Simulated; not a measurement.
# AlGaP$_{2}$: geometry relaxation

The run: geometry relaxation of AlGaP$_{2}$ (4 atoms in the cell). Method and program: DFT PBE, scalar-relativistic, plane waves, PAW, no spin polarisation.

The structure derives from a Materials Project entry. It belongs to a series of runs on one base structure; here: volume × 0.94, shape and atoms relaxed.

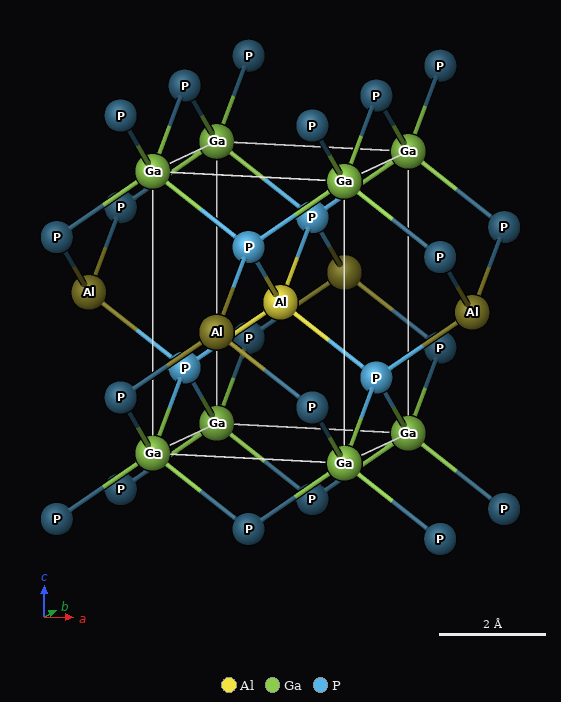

*The starting structure (ball-and-stick view of the cell of the calculation, seen slightly off an axis; neighbours outside the cell are drawn fainter).*

Near neighbours in the crystal (not all of them lie inside the picture): Al has 4 P at 2.33 Å; Ga has 4 P at 2.34 Å; P has 2 Al at 2.33 Å and 2 Ga at 2.34 Å.

Results in brief

```tsv
quantity	value
outcome	converged
space group (tolerance 0.01 Å)	P-4m2 (115)
electrons treated	26
free energy	−5833.9065 eV
Fermi energy	7.206 eV
gap on the k-point mesh	1.55 eV
pressure	5.68 GPa
final volume	78.51 Å³
largest force (length of the vector) at the end	0.002 eV/Å
final cell	a = 3.817 Å, b = 3.817 Å, c = 5.389 Å, α = 90.00°, β = 90.00°, γ = 90.00°
hardware	1 thread of Arm Neoverse V2, 112 GiB of memory available, shared host
wall time	31 s
peak memory	0.4 GiB
```

Notes

The cell is under a pressure of 5.7 GPa at this level, so it is not at its volume of zero pressure.

Input file
```yaml
crystal:
  lattice:
    - [3.8166165929, 0.0, 0.0]
    - [0.0, 3.8166165929, 0.0]
    - [0.0, 0.0, 5.3894694893]
  atoms:
    - { symbol: Al, position: [0.5, 0.5, 0.5] }
    - { symbol: Ga, position: [0.0, 0.0, 0.0] }
    - { symbol: P, position: [0.0, 0.5, 0.2510200319] }
    - { symbol: P, position: [0.5, 0.0, 0.7489799681] }
basis:
  ecutwfc: 420
kpoints:
  mp_grid: { grid: [8, 8, 6] }
hamiltonian:
  xc: pbe
scf:
  occupations: { method: gaussian, width: 0.02 }
output:
  forces: true
  stress: true
  eigenvalues: true
  write_density: true
  write_potential: true
  elf: true
  volumetric_format: npy
relax:
  adjacent_minimum: "off"
  f_tol: 0.01
  max_steps: 30
  cell: { stress_tol: 0.1, fix: [volume] }
```

Command:
```bash
dft run input.yaml --threads 1 --pin off --max-ram 2560MiB --backend cpu --events-out ev --progress --plain --runs-dir out
```

The program's output
```
Engine: dft, aarch64-unknown-linux-gnu
Pseudopotentials: kind: paw
Pseudopotential: Al, paw, valence charge 3, recommended cutoff 420 eV (normal), Al.paw
Pseudopotential: Ga, paw, valence charge 13, recommended cutoff 420 eV (normal), Ga.paw
Pseudopotential: P, paw, valence charge 5, recommended cutoff 420 eV (normal), P.paw
Functional definition: PBE
  parameter kappa = 0.804
  parameter beta = 0.06672455060314922
  exchange = pbe_x(kappa = kappa, mu = beta*pi^2/3)
  correlation = pbe_c(beta = beta)
Crystal: 4 atoms, lattice volume = 78.506 Å³
Basis set: ecut = 420 eV, 1523 PW (Γ), exchange–correlation on 54×54×80 points (8 copies of the dense FFT grid, shifted against one another)
Bands: 17, of which v1, the nominal top of the filled ones, is band 13 counted from 1 (12 counted from 0)
Symmetry: 8 space group operations
Space group: P-4m2 (ITA 115), of the structure as read, at distance tolerance 4.3e-5 Å
k-points: 60 of 384 (time reversal used)
Non-local potential: Al, projectors of the file, l = 0: 2, l = 1: 2, l = 2: 1
Non-local potential: Ga, projectors of the file, l = 0: 2, l = 1: 2, l = 2: 3, l = 3: 1
Non-local potential: P, projectors of the file, l = 0: 2, l = 1: 2, l = 2: 2
PAW form: soft (Blöchl's): semilocal exchange-correlation on the pseudo side does not see the compensation charge
PAW one-centre angular grid: Al, 110 points (default); XC on 64 Gauss nodes
PAW one-centre angular grid: Ga, 590 points (default); XC on 64 Gauss nodes
PAW one-centre angular grid: P, 110 points (default); XC on 64 Gauss nodes
Initial density: superposition of atomic densities (neutral atoms: chi_scale 0, normalization atom), corrected by the library's trained network
Initial wavefunctions: pseudopotential atomic-orbital guess
Functional: x = pbe(κ = 0.804, μ = 0.2195149727645171), c = pbe(β = 0.06672455060314922)
SCF iter   1: F=—  HF=-5833.909270 eV  |F-HF|=—  |Δ(HF+E_count)|=         —  Δρ=1.37e-3  dr2=2.40e-3  ethr=1.77e-3  ⟨swp⟩=7.5  Hψ=6556  notcnv=0
preconditioner: auto → none  [insulator: Δε(μ)=1.533 eV  Ē_g=12.379 eV  σ=0.020 eV  W_gap=1.00  n_scr=14 (ndim 8)  ℏωp=21.4 eV  f_vac=0.000  D(μ)=0.00/eV (n_scr^D=0)  ε∞_Penn≈4.0]
SCF iter   2: F=—  HF=-5833.906609 eV  |F-HF|=—  |Δ(HF+E_count)|=   2.66e-3  Δρ=8.56e-4  dr2=3.85e-4  ethr=9.24e-6  ⟨swp⟩=2.9  Hψ=2676  notcnv=0
SCF iter   3: F=—  HF=-5833.906528 eV  |F-HF|=—  |Δ(HF+E_count)|=   8.12e-5  Δρ=2.66e-4  dr2=3.59e-5  ethr=1.48e-6  ⟨swp⟩=2.0  Hψ=1804  notcnv=0
SCF iter   4: F=—  HF=-5833.906504 eV  |F-HF|=—  |Δ(HF+E_count)|=   2.37e-5  Δρ=1.00e-4  dr2=6.24e-6  ethr=1.38e-7  ⟨swp⟩=3.0  Hψ=1931  notcnv=0
SCF iter   5: F=—  HF=-5833.906511 eV  |F-HF|=—  |Δ(HF+E_count)|=   6.29e-6  Δρ=2.92e-5  dr2=1.23e-6  ethr=2.40e-8  ⟨swp⟩=2.8  Hψ=1860  notcnv=0
SCF iter   6: F=-5833.906511 eV  HF=-5833.906511 eV  |F-HF|=8.43e-8  |Δ(HF+E_count)|=   1.17e-7  Δρ=1.38e-5  dr2=9.01e-8  ethr=3.85e-10  ⟨swp⟩=10.3  Hψ=9102  notcnv=0
SCF 1 converged in 6 iterations: F = -5833.906511 eV  dr2 = 9.01e-8
  greatest PAW one-centre occupation: 0.994 electrons in one spin orbital (limit 2), on the Ga atom at site 1 (counted from 0), in its partial waves of l = 2
relax step   1: F+E_penalty+E_count = -5833.90651065 eV  Δ(F+E_penalty+E_count) = +0.000e0 eV  max|allowed force component| = 1.485e-2 eV/Å  Δτ_max = 0.0000 Å  P = +5.677 GPa  Ω = 78.506 Å³  fix = [volume]  reactions: volume +5.677 GPa  (6 SCF iters, dr2 threshold 1.00e-7 eV, accepted)
Initial density: handed on by an earlier stage of this run
Initial wavefunctions: those handed on with the density
iter 1 solved again at ethr=9.26e-9 eV; its pass at ethr=3.10e-3 eV (dr2=2.41e-6 eV) is discarded
SCF iter   1: F=—  HF=-5833.906585 eV  |F-HF|=—  |Δ(HF+E_count)|=         —  Δρ=4.64e-5  dr2=2.64e-6  ethr=9.26e-9  ⟨swp⟩=3.5  Hψ=6581  notcnv=0
preconditioner: auto → none  [insulator: Δε(μ)=1.548 eV  Ē_g=12.386 eV  σ=0.020 eV  W_gap=1.00  n_scr=14 (ndim 8)  ℏωp=21.4 eV  f_vac=0.000  D(μ)=0.00/eV (n_scr^D=0)  ε∞_Penn≈4.0]
SCF iter   2: F=—  HF=-5833.906525 eV  |F-HF|=—  |Δ(HF+E_count)|=   6.00e-5  Δρ=2.13e-5  dr2=8.62e-7  ethr=9.26e-9  ⟨swp⟩=2.0  Hψ=1368  notcnv=0
SCF iter   3: F=—  HF=-5833.906524 eV  |F-HF|=—  |Δ(HF+E_count)|=   1.84e-7  Δρ=1.36e-5  dr2=7.99e-8  ethr=3.32e-9  ⟨swp⟩=2.2  Hψ=1480  notcnv=0
SCF iter   4: F=-5833.906524 eV  HF=-5833.906524 eV  |F-HF|=3.51e-9  |Δ(HF+E_count)|=   2.92e-8  Δρ=2.79e-6  dr2=4.59e-9  ethr=5.30e-11  ⟨swp⟩=7.8  Hψ=7387  notcnv=0
SCF 2 converged in 4 iterations: F = -5833.906524 eV  dr2 = 4.59e-9
relax step   2: F+E_penalty+E_count = -5833.90652438 eV  Δ(F+E_penalty+E_count) = -1.372e-5 eV  max|allowed force component| = 2.060e-3 eV/Å  Δτ_max = 0.0008 Å  P = +5.676 GPa  Ω = 78.506 Å³  fix = [volume]  reactions: volume +5.676 GPa  (4 SCF iters, dr2 threshold 1.38e-8 eV, accepted)
Initial wavefunctions: pseudopotential atomic-orbital guess (no wavefunctions were taken with the density)
iter 1 solved again at ethr=4.63e-7 eV; its pass at ethr=3.10e-3 eV (dr2=1.20e-4 eV) is discarded
SCF iter   1: F=—  HF=-5833.906582 eV  |F-HF|=—  |Δ(HF+E_count)|=         —  Δρ=3.84e-6  dr2=1.09e-8  ethr=4.63e-7  ⟨swp⟩=3.2  Hψ=9260  notcnv=0
eigensolver tolerance schedule: the retry pair's looser diagonalisation over-reported the residual by 11074.64 of it (diagonalisation noise at an unbounded share of the residual, at the tolerance the schedule requests for it); recorded, not acted on — ethr = c·dr2/N_el stays at c = 1.0e-1
preconditioner: auto → none  [insulator: Δε(μ)=1.548 eV  Ē_g=12.385 eV  σ=0.020 eV  W_gap=1.00  n_scr=14 (ndim 8)  ℏωp=21.4 eV  f_vac=0.000  D(μ)=0.00/eV (n_scr^D=0)  ε∞_Penn≈4.0]
SCF iter   2: F=—  HF=-5833.906524 eV  |F-HF|=—  |Δ(HF+E_count)|=   5.83e-5  Δρ=2.27e-6  dr2=4.18e-9  ethr=4.18e-11  ⟨swp⟩=3.5  Hψ=2645  notcnv=0
SCF iter   3: F=—  HF=-5833.906524 eV  |F-HF|=—  |Δ(HF+E_count)|=   1.79e-9  Δρ=1.00e-6  dr2=5.89e-10  ethr=1.61e-11  ⟨swp⟩=2.0  Hψ=1823  notcnv=0
SCF iter   4: F=—  HF=-5833.906524 eV  |F-HF|=—  |Δ(HF+E_count)|=  3.17e-10  Δρ=4.34e-7  dr2=3.03e-10  ethr=1.00e-12  ⟨swp⟩=8.8  Hψ=6217  notcnv=0
SCF iter   5: F=-5833.906524 eV  HF=-5833.906524 eV  |F-HF|=7.73e-11  |Δ(HF+E_count)|=  7.09e-11  Δρ=2.60e-7  dr2=6.84e-11  ethr=1.00e-12  ⟨swp⟩=6.9  Hψ=4915  notcnv=0
SCF 3 converged in 5 iterations: F = -5833.906524 eV  dr2 = 6.84e-11
relax step   3: F+E_penalty+E_count = -5833.90652416 eV  Δ(F+E_penalty+E_count) = +2.116e-7 eV  max|allowed force component| = 2.057e-3 eV/Å  Δτ_max = 0.0000 Å  P = +5.676 GPa  Ω = 78.506 Å³  fix = [volume]  reactions: volume +5.676 GPa  stress off target by 2.72e-3 GPa on what of the cell is left free  SCF on the basis re-selected at this cell (its energy is not comparable with the rows above)  (5 SCF iters)
```

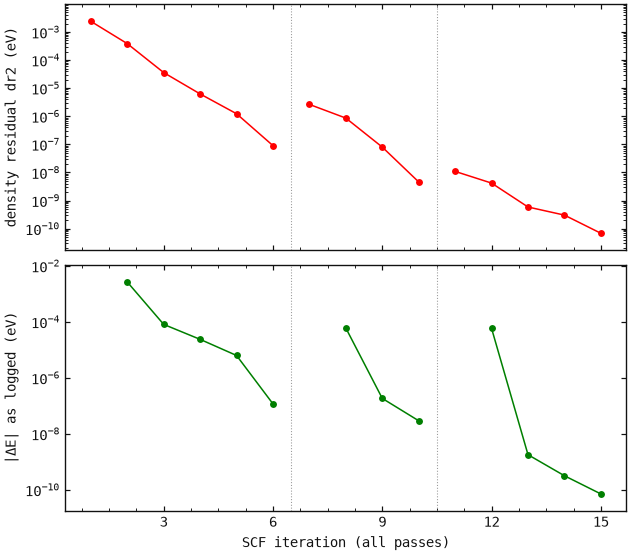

*Convergence of the self-consistent field: density residual dr2 and size of the energy change against the SCF iteration. The dotted lines part the SCF passes of the relaxation: geometry steps, rejected trials and re-solves on a re-selected basis.*

The passes take 6, 4 and 5 iterations.

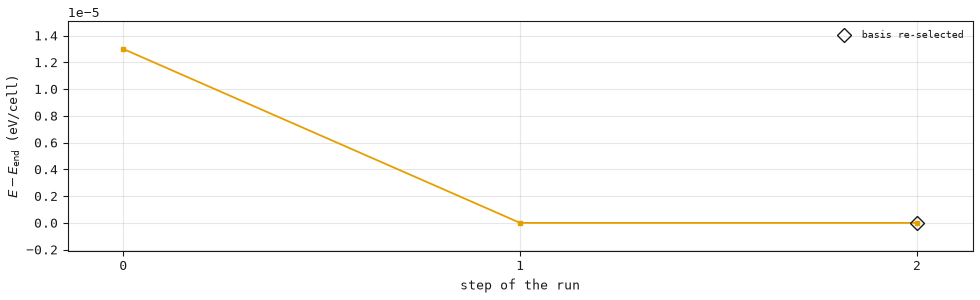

*Progress of the relaxation, step by step (the first geometry is step 0 here and step 1 in the log).*

The atoms keep their places (all moves are under 0.005 Å). The lattice vectors keep their values. The space group stays P-4m2 (No. 115). The energy falls by next to nothing (0.0 meV per cell of the calculation) in 1 geometry step. Largest force component: 0.015 eV/Å at the start, 0.0021 eV/Å at the end. Pressure: 5.68 GPa at the start and 5.68 GPa at the end. A last SCF at the same geometry on a re-selected plane-wave basis shifts the energy by next to nothing (0.0 meV per cell of the calculation).

```
basis re-selected at this cell: Δ(F+E_penalty+E_count) = +2.116e-7 eV, ΔP = +0.000 GPa vs the last step (what re-selecting the basis moved, of the pressure what is left beyond the Pulay correction that the steps carried, after the strain that the cell walked since its last selection, with what the two solves' SCF thresholds leave and, on support functions, any second-order correction that the steps lacked; it is no measure of the basis error at this ecutwfc). This SCF's stress stands 2.72e-3 GPa from its target on what of the cell is left free (relax.cell.stress_tol is 1.00e-1 GPa) and its largest allowed force component is 2.06e-3 eV/Å (relax.f_tol is 1.00e-2 eV/Å): within both
SCF converged after 5 iterations
Free energy (F): -5833.906524 eV
Harris-Foulkes:  -5833.906524 eV  (|F-HF|=7.73e-11)
Internal energy: -5833.906524 eV  (E = F + TS)
E sigma→0 (E₀):  -5833.906524 eV
Fermi energy:    7.206314 eV
--- Per-component energies (eV) ---
  E_band       = -53.794234
  E_kinetic    = 282.432321
  E_local      = -2559.471883  (includes V_loc(G=0)·N_el)
  E_nonlocal   = 504.044642
  E_hartree    = 1179.977709
  E_xc         = -233.334158
  E_vxc        = -210.413576  (∫ρ·V_xc dr)
  E_paw        = -3595.407131  (= ΣΔE_a)
  E_vpaw       = -430.341274  (= ΣTr[D̂ρ^β])
  E_aug_tail   = -0.000105  (compensation charges beyond the density's cutoff)
  E_ewald      = -1412.147919
  E_smearing   = -0.000000  (= −TS)
  E_closure    = 0.000000  (closes the sum)
  Σ components = -5833.906524   (vs F -5833.906524, Δ=0.00e0)
--- Forces (eV/Å), atoms counted from 1 ---
  atom   1  Al     0.00000000     0.00000000     0.00000000
  atom   2  Ga     0.00000000     0.00000000     0.00000000
  atom   3  P     -0.00000000     0.00000000    -0.00205661
  atom   4  P     -0.00000000     0.00000000     0.00205661
  max |Σ_I F_I| component: 1.32e-16 eV/Å
--- Stress (GPa, compression-positive) ---
        5.674734       0.000000       0.000000
        0.000000       5.674734       0.000000
        0.000000       0.000000       5.678811
  P = ⅓ Tr σ = 5.6761 GPa (56.761 kbar)
--- Band table (eV; the first three rows and the last of 60) ---
  k-point 0: bands = ["-7.9952", "-7.8963", "-7.8963", "-7.8442", "-7.8100", "-5.7936", "-2.9889", "0.2862", "3.9460", "3.9460", "6.3730", "6.4326", "6.4326", "8.0606", "8.3312", "9.5170", "10.6774"]
  k-point 1: bands = ["-7.9969", "-7.8965", "-7.8965", "-7.8437", "-7.8100", "-5.6806", "-3.3498", "0.7684", "4.0540", "4.0540", "5.7357", "6.1464", "6.1464", "8.0445", "8.7398", "10.0717", "10.3746"]
  k-point 2: bands = ["-8.0001", "-7.8968", "-7.8968", "-7.8427", "-7.8100", "-5.3544", "-4.0504", "1.8197", "4.3676", "4.3676", "4.5324", "5.5386", "5.5386", "8.3365", "9.4504", "9.6612", "10.9089"]
  k-point 59: bands = ["-7.9655", "-7.9655", "-7.8594", "-7.8452", "-7.8148", "-2.9151", "-2.9151", "0.0243", "1.1581", "2.8045", "3.0476", "3.1885", "3.1885", "10.9317", "10.9317", "11.7185", "12.2980"]
--- Relaxed structure (2 steps of the walk, 2 accepted, 1 SCFs on fresh bases) ---
  F+E_penalty+E_count = -5833.90652416 eV   max|allowed force component| = 2.057e-3 eV/Å   (the final SCF, on the basis selected at the relaxed cell)
  cell:  # Å, volume = 78.5060 Å³
    - [3.816780020796596, 0.0, 1.3733291701364941e-33]
    - [0.0, 3.816780020796596, 0.0]
    - [1.9392871882874642e-33, 0.0, 5.389007963720498]
  atoms:
    - { symbol: Al, position: [0.5, 0.5, 0.5] }
    - { symbol: Ga, position: [-1.3403891353130305e-35, 0.0, 5.029262038861286e-21] }
    - { symbol: P, position: [-1.5532744685686292e-34, 0.5, 0.25087112703048847] }
    - { symbol: P, position: [0.5, 0.0, 0.7491288729695115] }
```

Trajectory as extended XYZ (Å, eV, eV/Å), 3 frames, from step=1 to step=3
```
4
Lattice="3.8166 0.0000 0.0000 0.0000 3.8166 0.0000 0.0000 0.0000 5.3895" Properties=species:S:1:pos:R:3:forces:R:3 step=1 energy=-5833.90651 pressure_GPa=5.68
Al    1.9083    1.9083    2.6947    0.0000   0.0000   0.0000
Ga    0.0000    0.0000    0.0000    0.0000   0.0000   0.0000
P     0.0000    1.9083    1.3529    0.0000   0.0000  -0.0149
P     1.9083    0.0000    4.0366    0.0000   0.0000   0.0149
4
Lattice="3.8168 0.0000 0.0000 0.0000 3.8168 0.0000 0.0000 0.0000 5.3890" Properties=species:S:1:pos:R:3:forces:R:3 step=2 energy=-5833.90652 pressure_GPa=5.68
Al    1.9084    1.9084    2.6945    0.0000   0.0000   0.0000
Ga    0.0000    0.0000    0.0000    0.0000   0.0000   0.0000
P     0.0000    1.9084    1.3519    0.0000   0.0000  -0.0021
P     1.9084    0.0000    4.0371    0.0000   0.0000   0.0021
4
Lattice="3.8168 0.0000 0.0000 0.0000 3.8168 0.0000 0.0000 0.0000 5.3890" Properties=species:S:1:pos:R:3:forces:R:3 step=3 energy=-5833.90652 pressure_GPa=5.68
Al    1.9084    1.9084    2.6945    0.0000   0.0000   0.0000
Ga    0.0000    0.0000    0.0000    0.0000   0.0000   0.0000
P     0.0000    1.9084    1.3519    0.0000   0.0000  -0.0021
P     1.9084    0.0000    4.0371    0.0000   0.0000   0.0021
```

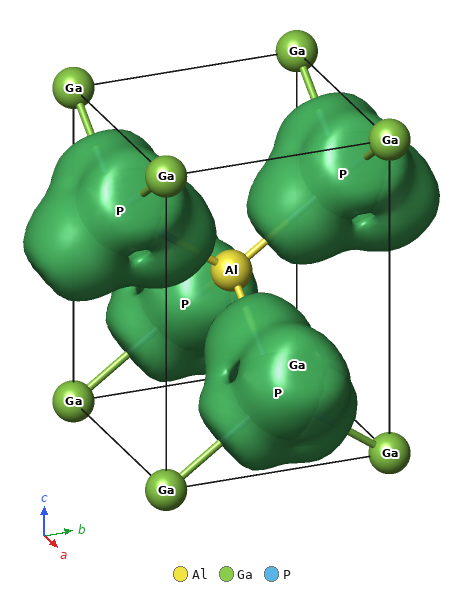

*Isosurface of the ELF at 0.7 (green), seen at an oblique angle. Core shells and regions of very low density are left out. Sticks mark near contacts. The outline is the cell set on symmetry axes.*

Profiles from the grid: Al–P (2.33 Å): the ELF peaks at about 0.95 between the atoms, which marks a shared electron pair. Ga–P (2.34 Å): the ELF is about 0.75 at the midpoint. The plotted fields are those of the smooth pseudo-waves, so they aren't physical inside the PAW spheres.

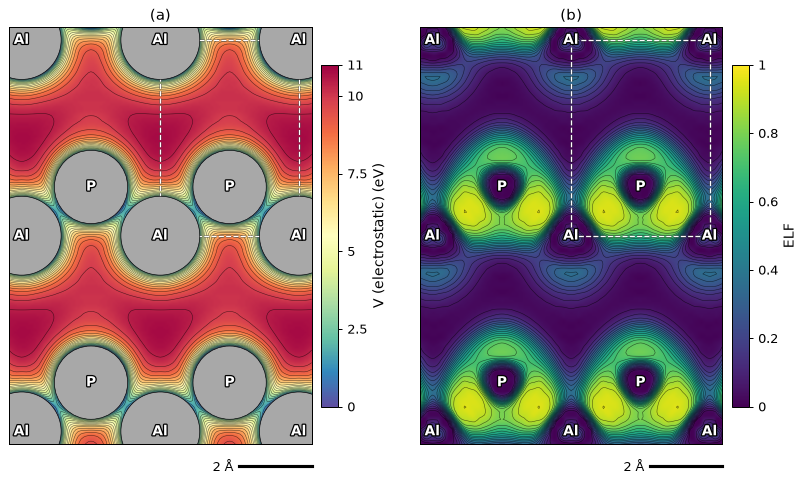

*(a) electrostatic potential (local pseudopotential plus Hartree) felt by an electron; (b) ELF on the (100) plane of the conventional cell. Grey discs, where drawn, cover atomic cores.*

Atoms in the plane: Al and P. Al–P (2.33 Å): the ELF peaks at about 0.95 between the atoms, which marks a shared electron pair. Outside the cores the potential energy rises away from the atoms and is highest about 2.3 Å from the nearest atoms; outside the discs it spans about 10 eV, and its zero is arbitrary.
